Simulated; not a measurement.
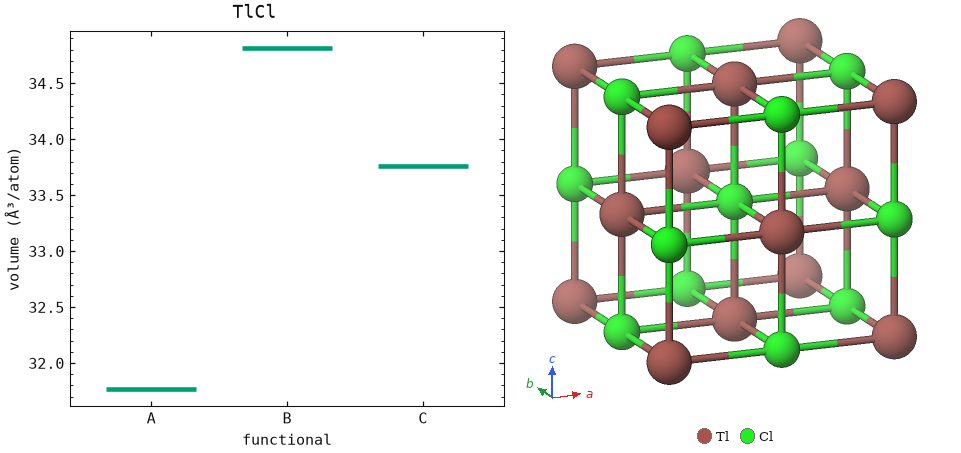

The picture above shows the volume by functional for TlCl, space group Fm-3m (No. 225). The labels are replaced by letters. In alphabetical order the cases are: PBE; PBE+D3(BJ); PBEsol. The conventional cell is drawn beside the plot.

The given structure:
```
Tl Cl
1.0
     0.00000    3.21955    3.21955
     3.21955    0.00000    3.21955
     3.21955    3.21955    0.00000
Tl Cl
1 1
Cartesian
  0.0000 0.0000 0.0000
  3.2196 3.2196 3.2196
```

How it was computed, with an electronic-structure code: volume and cell lengths of one structure relaxed by several density functionals; plane waves with PAW datasets, Γ-centred k mesh. All runs: no spin polarisation.

- occupations: Gaussian
- smearing width: 0.02 eV

The space group named is that of the starting cell.

**Which letter stands for which functional?**

A: PBEsol (31.8 Å³/atom); B: PBE (34.8 Å³/atom); C: PBE+D3(BJ) (33.8 Å³/atom).

Timing: 3 of the runs behind this (inputs of 2 atoms) took 5.5 to 15 s of wall time each, on one thread of Arm Neoverse N1 or Arm Neoverse V1. The hosts were shared with other jobs. The program was a development build.
